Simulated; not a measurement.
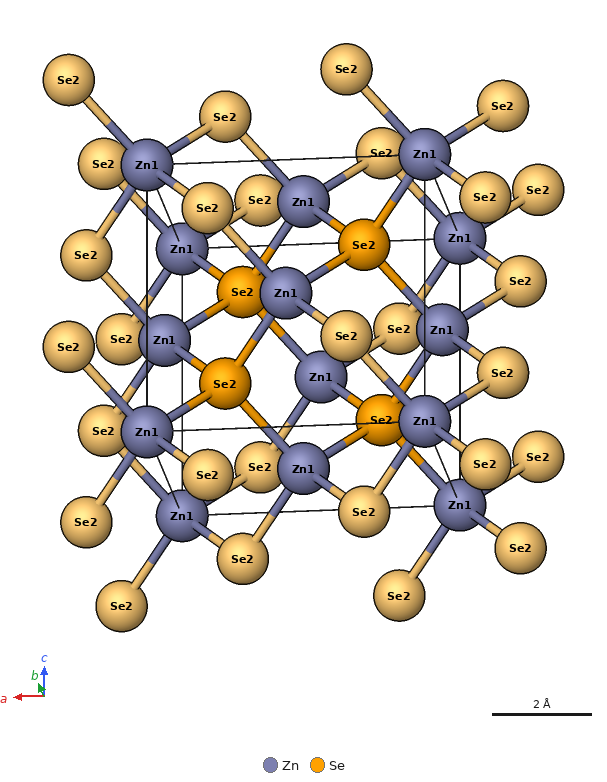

*The starting structure (ball-and-stick view of the cell 4 times as large as that of the calculation, set on its symmetry axes, seen at an oblique angle; neighbours outside the cell are drawn fainter; atoms are numbered from 1 in the order of the input). An atom can appear more than once, as a periodic image.*

ZnSe: geometry relaxation (part 1 of 2)

The run: geometry relaxation of ZnSe (2 atoms in the cell). Method and program: DFT, PBEsol, plane waves, PAW, no spin polarisation.

The structure derives from a Materials Project entry. Figures and captions count atoms from 1; the log counts them from 0 in places.

**What the program printed**
```
Engine: dft, x86_64-unknown-linux-gnu
Pseudopotentials: kind: paw
Pseudopotential: Zn, paw, valence charge 12, recommended cutoff 420 eV (normal), Zn.paw
Pseudopotential: Se, paw, valence charge 16, recommended cutoff 420 eV (normal), Se.paw
Functional definition: PBEsol
  exchange = pbesol_x
  correlation = pbesol_c
Crystal: 2 atoms, lattice volume = 45.448 Å³
Basis set: ecut = 420 eV, 893 PW (Γ), exchange–correlation on 54×54×54 points (8 copies of the dense FFT grid, shifted against one another)
Bands: 18, of which v1, the nominal top of the filled ones, is band 14 counted from 1 (13 counted from 0)
Symmetry: 24 space group operations
Space group: F-43m (ITA 216), of the structure as read, at distance tolerance 3.6e-5 Å
k-points: 16 of 216 (time reversal used)
Non-local potential: Zn, projectors of the file, l = 0: 2, l = 1: 2, l = 2: 3, l = 3: 1
Non-local potential: Se, projectors of the file, l = 0: 2, l = 1: 2, l = 2: 3, l = 3: 1
PAW form: soft (Blöchl's): semilocal exchange-correlation on the pseudo side does not see the compensation charge
PAW frozen core: Zn, regenerated for the run's functional, and the local potential with it (the file was generated under x = pbe(κ = 0.804, μ = 0.2195149727645171), c = pbe(β = 0.06672455060314922))
PAW frozen core: Se, regenerated for the run's functional, and the local potential with it (the file was generated under x = pbe(κ = 0.804, μ = 0.2195149727645171), c = pbe(β = 0.06672455060314922))
PAW one-centre angular grid: Zn, 590 points (default); XC on 64 Gauss nodes
PAW one-centre angular grid: Se, 590 points (default); XC on 64 Gauss nodes
Initial density: superposition of atomic densities (neutral atoms: chi_scale 0, normalization atom), corrected by the library's trained network
Initial wavefunctions: pseudopotential atomic-orbital guess
Functional: x = pbesol(κ = 0.804, μ = 0.12345679012345678), c = pbesol(β = 0.046)
SCF iter   1: F=—  HF=-8706.448481 eV  |F-HF|=—  |Δ(HF+E_count)|=         —  Δρ=3.72e-3  dr2=6.12e-3  ethr=1.77e-3  ⟨swp⟩=6.0  Hψ=1441  notcnv=0
preconditioner: auto → none  [insulator: Δε(μ)=1.143 eV  Ē_g=11.820 eV  σ=0.030 eV  W_gap=1.00  n_scr=14 (ndim 8)  ℏωp=23.4 eV  f_vac=0.121  D(μ)=0.00/eV (n_scr^D=0)  ε∞_Penn≈4.9]
SCF iter   2: F=—  HF=-8706.446374 eV  |F-HF|=—  |Δ(HF+E_count)|=   2.11e-3  Δρ=9.65e-4  dr2=2.57e-4  ethr=2.19e-5  ⟨swp⟩=2.0  Hψ=618  notcnv=0
SCF iter   3: F=—  HF=-8706.446326 eV  |F-HF|=—  |Δ(HF+E_count)|=   4.80e-5  Δρ=7.66e-4  dr2=1.53e-4  ethr=9.17e-7  ⟨swp⟩=2.0  Hψ=416  notcnv=0
SCF iter   4: F=—  HF=-8706.446308 eV  |F-HF|=—  |Δ(HF+E_count)|=   1.84e-5  Δρ=2.63e-4  dr2=2.03e-5  ethr=5.47e-7  ⟨swp⟩=2.0  Hψ=377  notcnv=0
SCF iter   5: F=—  HF=-8706.446311 eV  |F-HF|=—  |Δ(HF+E_count)|=   2.75e-6  Δρ=6.38e-5  dr2=1.18e-6  ethr=7.25e-8  ⟨swp⟩=2.3  Hψ=374  notcnv=0
SCF iter   6: F=-8706.446311 eV  HF=-8706.446311 eV  |F-HF|=2.28e-8  |Δ(HF+E_count)|=   7.27e-7  Δρ=8.56e-6  dr2=2.34e-8  ethr=3.57e-10  ⟨swp⟩=6.0  Hψ=1855  notcnv=0
SCF 1 converged in 6 iterations: F = -8706.446311 eV  dr2 = 2.34e-8
  greatest PAW one-centre occupation: 1.000 electrons in one spin orbital (limit 2), on the Se atom at site 1 (counted from 0), in its partial waves of l = 2
relax step   1: F+E_penalty+E_count = -8706.44631147 eV  Δ(F+E_penalty+E_count) = +0.000e0 eV  max|allowed force component| = 1.388e-16 eV/Å  Δτ_max = 0.0000 Å  P = -1.023 GPa  Ω = 45.448 Å³  (6 SCF iters, dr2 threshold 1.00e-7 eV, accepted)
Crystal: 2 atoms, lattice volume = 44.894 Å³
Initial density: handed on by an earlier stage of this run
Initial wavefunctions: those handed on with the density
iter 1 solved again at ethr=3.46e-7 eV; its pass at ethr=3.10e-3 eV (dr2=9.69e-5 eV) is discarded
SCF iter   1: F=—  HF=-8706.448737 eV  |F-HF|=—  |Δ(HF+E_count)|=         —  Δρ=4.06e-4  dr2=8.06e-5  ethr=3.46e-7  ⟨swp⟩=2.9  Hψ=1740  notcnv=0
preconditioner: auto → none  [insulator: Δε(μ)=1.218 eV  Ē_g=11.918 eV  σ=0.030 eV  W_gap=1.00  n_scr=14 (ndim 8)  ℏωp=23.5 eV  f_vac=0.104  D(μ)=0.00/eV (n_scr^D=0)  ε∞_Penn≈4.9]
SCF iter   2: F=—  HF=-8706.448719 eV  |F-HF|=—  |Δ(HF+E_count)|=   1.73e-5  Δρ=2.53e-4  dr2=1.67e-5  ethr=2.88e-7  ⟨swp⟩=2.4  Hψ=393  notcnv=0
SCF iter   3: F=—  HF=-8706.448723 eV  |F-HF|=—  |Δ(HF+E_count)|=   3.61e-6  Δρ=1.44e-4  dr2=7.74e-6  ethr=5.95e-8  ⟨swp⟩=2.0  Hψ=416  notcnv=0
SCF iter   4: F=—  HF=-8706.448719 eV  |F-HF|=—  |Δ(HF+E_count)|=   4.33e-6  Δρ=3.08e-5  dr2=2.32e-7  ethr=2.77e-8  ⟨swp⟩=2.0  Hψ=416  notcnv=0
SCF iter   5: F=-8706.448719 eV  HF=-8706.448719 eV  |F-HF|=2.71e-9  |Δ(HF+E_count)|=   1.84e-8  Δρ=4.40e-6  dr2=8.78e-9  ethr=7.14e-10  ⟨swp⟩=7.9  Hψ=1673  notcnv=0
SCF 2 converged in 5 iterations: F = -8706.448719 eV  dr2 = 8.78e-9
relax step   2: F+E_penalty+E_count = -8706.44871866 eV  Δ(F+E_penalty+E_count) = -2.407e-3 eV  max|allowed force component| = 6.303e-17 eV/Å  Δτ_max = 0.0000 Å  P = -0.260 GPa  Ω = 44.894 Å³  energy of the carried Pulay correction = +1.750e-4 eV  (5 SCF iters, dr2 threshold 2.00e-7 eV, accepted)
Crystal: 2 atoms, lattice volume = 44.709 Å³
iter 1 solved again at ethr=4.05e-8 eV; its pass at ethr=3.10e-3 eV (dr2=1.13e-5 eV) is discarded
SCF iter   1: F=—  HF=-8706.448928 eV  |F-HF|=—  |Δ(HF+E_count)|=         —  Δρ=1.39e-4  dr2=9.12e-6  ethr=4.05e-8  ⟨swp⟩=2.8  Hψ=1663  notcnv=0
preconditioner: auto → none  [insulator: Δε(μ)=1.235 eV  Ē_g=11.935 eV  σ=0.030 eV  W_gap=1.00  n_scr=14 (ndim 8)  ℏωp=23.6 eV  f_vac=0.104  D(μ)=0.00/eV (n_scr^D=0)  ε∞_Penn≈4.9]
SCF iter   2: F=—  HF=-8706.448924 eV  |F-HF|=—  |Δ(HF+E_count)|=   4.57e-6  Δρ=8.55e-5  dr2=1.94e-6  ethr=3.26e-8  ⟨swp⟩=2.5  Hψ=417  notcnv=0
SCF iter   3: F=—  HF=-8706.448924 eV  |F-HF|=—  |Δ(HF+E_count)|=   5.44e-7  Δρ=5.12e-5  dr2=9.43e-7  ethr=6.93e-9  ⟨swp⟩=2.0  Hψ=416  notcnv=0
SCF iter   4: F=-8706.448924 eV  HF=-8706.448924 eV  |F-HF|=6.74e-9  |Δ(HF+E_count)|=   5.26e-7  Δρ=1.02e-5  dr2=2.64e-8  ethr=6.01e-10  ⟨swp⟩=6.1  Hψ=1832  notcnv=0
SCF 3 converged in 4 iterations: F = -8706.448924 eV  dr2 = 2.64e-8
relax step   3: F+E_penalty+E_count = -8706.44892386 eV  Δ(F+E_penalty+E_count) = -2.052e-4 eV  max|allowed force component| = 4.048e-17 eV/Å  Δτ_max = 0.0000 Å  P = +0.008 GPa  Ω = 44.709 Å³  energy of the carried Pulay correction = +2.340e-4 eV  (4 SCF iters, dr2 threshold 1.68e-7 eV, accepted)
Initial wavefunctions: pseudopotential atomic-orbital guess (no wavefunctions were taken with the density)
iter 1 solved again at ethr=7.69e-8 eV; its pass at ethr=3.10e-3 eV (dr2=2.15e-5 eV) is discarded
SCF iter   1: F=—  HF=-8706.448683 eV  |F-HF|=—  |Δ(HF+E_count)|=         —  Δρ=2.95e-5  dr2=1.43e-7  ethr=7.69e-8  ⟨swp⟩=2.9  Hψ=2194  notcnv=0
preconditioner: auto → none  [insulator: Δε(μ)=1.236 eV  Ē_g=11.934 eV  σ=0.030 eV  W_gap=1.00  n_scr=14 (ndim 8)  ℏωp=23.6 eV  f_vac=0.103  D(μ)=0.00/eV (n_scr^D=0)  ε∞_Penn≈4.9]
SCF iter   2: F=—  HF=-8706.448679 eV  |F-HF|=—  |Δ(HF+E_count)|=   4.03e-6  Δρ=2.89e-5  dr2=1.69e-7  ethr=5.09e-10  ⟨swp⟩=2.0  Hψ=502  notcnv=0
SCF iter   3: F=—  HF=-8706.448679 eV  |F-HF|=—  |Δ(HF+E_count)|=   6.30e-8  Δρ=1.79e-5  dr2=9.50e-8  ethr=5.09e-10  ⟨swp⟩=2.0  Hψ=417  notcnv=0
SCF iter   4: F=—  HF=-8706.448679 eV  |F-HF|=—  |Δ(HF+E_count)|=   6.30e-8  Δρ=2.02e-6  dr2=9.41e-10  ethr=3.39e-10  ⟨swp⟩=2.0  Hψ=416  notcnv=0
SCF iter   5: F=—  HF=-8706.448679 eV  |F-HF|=—  |Δ(HF+E_count)|=  9.09e-11  Δρ=5.26e-7  dr2=7.21e-11  ethr=3.36e-12  ⟨swp⟩=2.0  Hψ=417  notcnv=0
SCF iter   6: F=-8706.448679 eV  HF=-8706.448679 eV  |F-HF|=1.82e-12  |Δ(HF+E_count)|=  2.18e-11  Δρ=5.15e-8  dr2=5.26e-13  ethr=1.00e-12  ⟨swp⟩=5.1  Hψ=1234  notcnv=0
SCF 4 converged in 6 iterations: F = -8706.448679 eV  dr2 = 5.26e-13
relax step   4: F+E_penalty+E_count = -8706.44867918 eV  Δ(F+E_penalty+E_count) = +2.447e-4 eV  max|allowed force component| = 7.055e-17 eV/Å  Δτ_max = 0.0000 Å  P = +0.007 GPa  Ω = 44.709 Å³  stress off target by 7.45e-3 GPa  SCF on the basis re-selected at this cell (its energy is not comparable with the rows above)  (6 SCF iters)
```

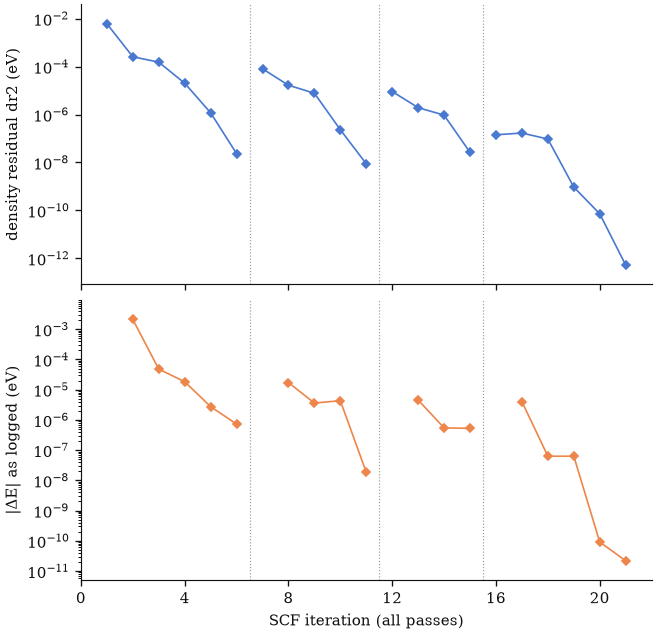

*Convergence of the self-consistent field: density residual dr2 and size of the energy change against the SCF iteration. The dotted lines part the SCF passes of the relaxation: geometry steps, rejected trials and re-solves on a re-selected basis.*

The passes take 6, 5, 4 and 6 iterations.

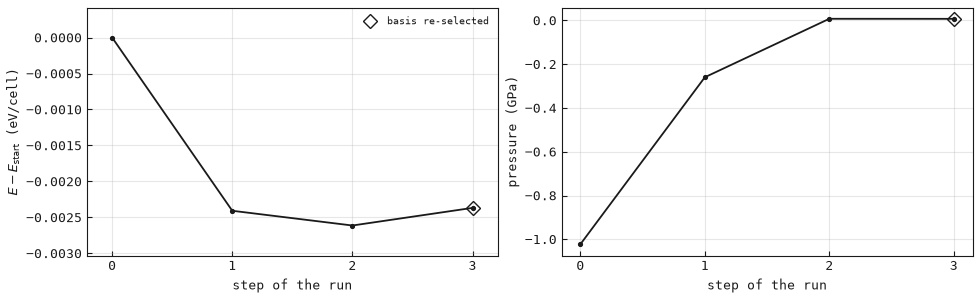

*Progress of the relaxation, step by step (the first geometry is step 0 here and step 1 in the log).*

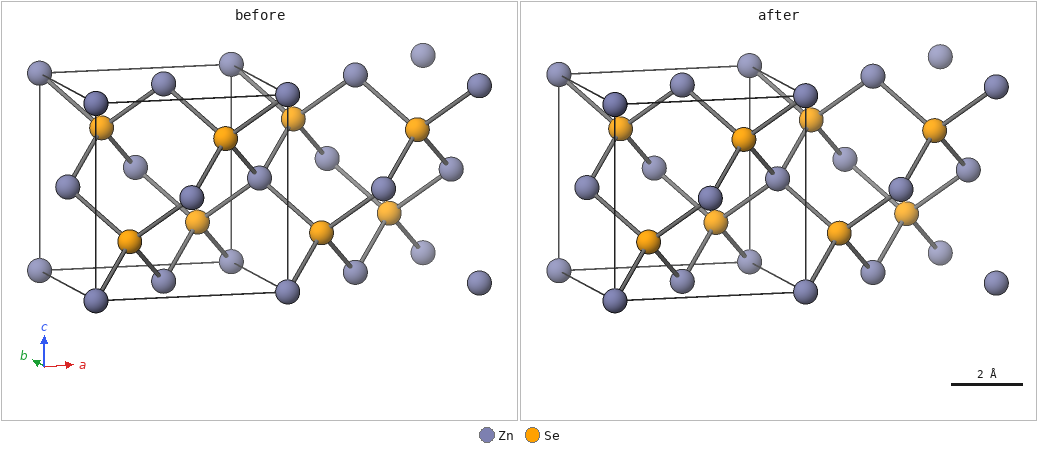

*Before (left) and after (right) the relaxation, at one scale (ball-and-stick view of the cell 4 times as large as that of the calculation, set on its symmetry axes, repeated 2 × 1 × 1, seen slightly off an axis).*

The atoms keep their places relative to the cell (all moves are under 0.005 Å). The volume changes by −1.6 %, with a = b = c 5.665 → 5.634 Å (−0.5 %). Among the contacts that change: Zn1–Se2 2.453 → 2.440 Å. The space group stays F-43m (No. 216). Over 2 geometry steps the energy falls by 2.6 meV per cell of the calculation. All forces vanish by symmetry, so only the cell relaxes. Pressure: −1.02 GPa at the start and 0.01 GPa at the end. A last SCF at the same geometry on a re-selected plane-wave basis shifts the energy by +0.2 meV per cell of the calculation. (Atoms are counted from 1 in the order of the input.)

Time and hardware: the PBEsol relaxation behind this (2 atoms in its input) needed 2.6 s on 2 threads of Intel Xeon 6975P-C (Granite Rapids), with a peak memory of 0.39 GiB. The command was `dft run input.yaml --threads 2 --pin off --max-ram 2211MiB --backend cpu --events-out ev --progress --plain --runs-dir out`. The host was shared with other jobs. The program was a development build.
